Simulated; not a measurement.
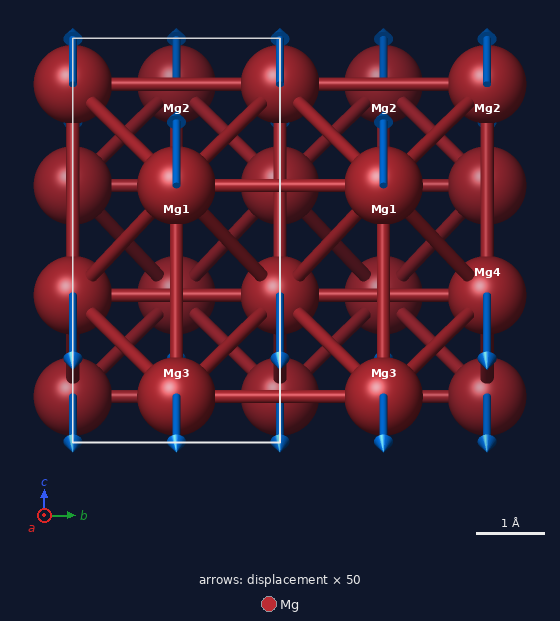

A relaxation of crystalline Mg (set up in C2/m). The starting structure is drawn; blue arrows show the displacements (the part carried along by the change of the cell is left out), magnified 50 times.

Style: ball-and-stick. Shown: the conventional cell (2 times the calculation's cell), repeated 1 × 2 × 1 with one cell outlined, along the a axis. Lengths and directions refer to the drawn axes.

Case: 2 of 2 Li taken out, relaxed.

Method: DFT PBE, scalar-relativistic, plane waves, PAW. Set-up: plane-wave cutoff 420 eV; k-point mesh 12 × 12 × 6; occupations gaussian; smearing width 0.1 eV; no spin polarisation; cell and atoms relaxed; force threshold 0.025 eV/Å; at most 70 steps.

Describe the change and its energy.

Answer. The largest moves relative to the cell, 0.032 Å, are those of Mg1 and Mg4. Mg1 goes roughly along +c. Cell: a 10.231 → 10.304 Å (+0.7 %), b 3.088 → 3.177 Å (+2.9 %), c 7.671 → 7.574 Å (−1.3 %), β 128.2° → 129.7°. Volume +0.2 %. Near-neighbour distances that change, for instance: Mg1–Mg3 3.295 → 3.201 Å, Mg1–Mg1 3.088 → 3.177 Å, Mg1–Mg4 3.224 → 3.289 Å, Mg1–Mg3 (another image) 3.146 → 3.082 Å. The space group stays C2/m (No. 12). After 3 accepted moves (5 points after the start) the energy has fallen by 5.6 meV per atom. The largest force component goes from 0.032 to 0.0024 eV/Å. The pressure goes from −0.04 to −0.02 GPa. The line search rejected the trial step at point 3 of the run, counted from 0. The SCF was repeated once at an unchanged geometry on a basis and grid sized afresh for the cell, which shifted the energy by less than 0.05 meV per atom at most. The run took 54 s on 2 threads of Arm Neoverse V2 (shared host), peak memory 0.65 GiB.
